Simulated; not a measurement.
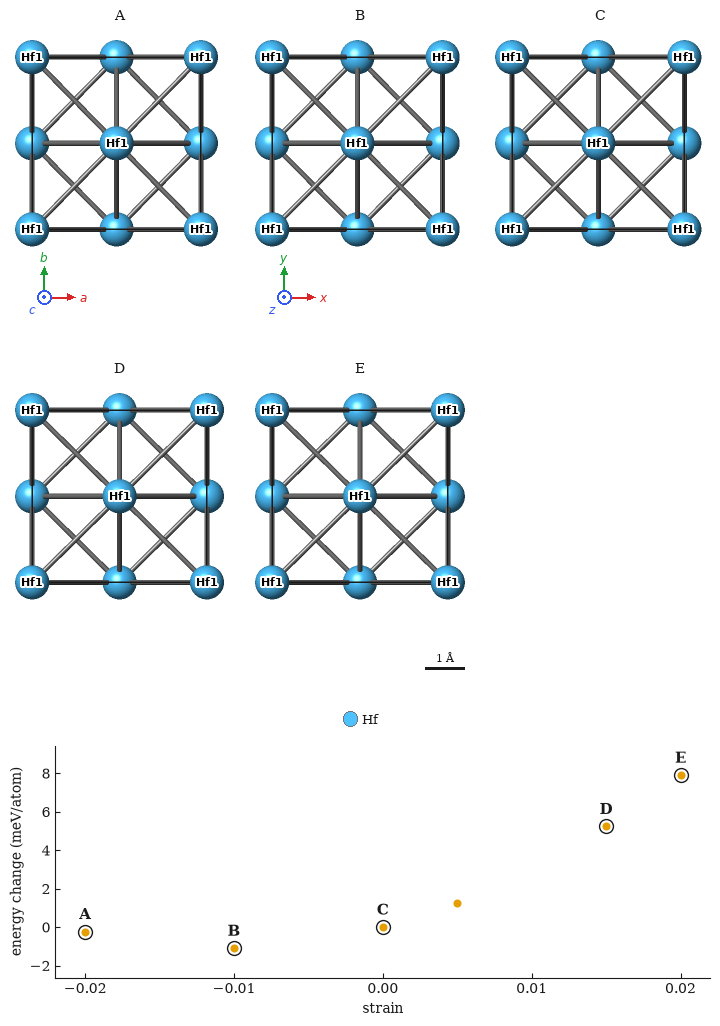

A crystal of Hf (Fm-3m): the cell is strained along x alone, with the atoms kept at their fractional coordinates. x, y and z are the Cartesian axes of the input. The lettered frames are marked on the plot. The picture is a ball-and-stick view of the conventional cell (4 times the calculation's cell), seen along the c axis. Lengths and directions refer to the drawn axes.

The calculation used DFT PBEsol, scalar-relativistic, plane waves, PAW. (plane-wave cutoff 420 eV; k-point mesh 18 × 18 × 18; occupations gaussian; smearing width 0.15 eV; no spin polarisation). Energies (free energies at the smearing named) are counted from the cell as listed in its source, which wasn't relaxed.

**What does the scan show?**

Of the computed points the lowest is at the strain −0.01, −1.1 meV/atom. The unrelaxed reference is under a pressure of −1.5 GPa, which tilts the curve. The distortion takes the space group from Fm-3m to I4/mmm. At the strain −0.02 the cell of the drawing goes a 4.440 → 4.351 Å.

Time and hardware: 6 of the runs behind this (PBEsol single point) needed 2.9 to 8.6 s of wall time each (median 7.3 s), on one thread of Arm Neoverse V2 (where recorded). Some hosts were shared with other jobs. The program was a development build.
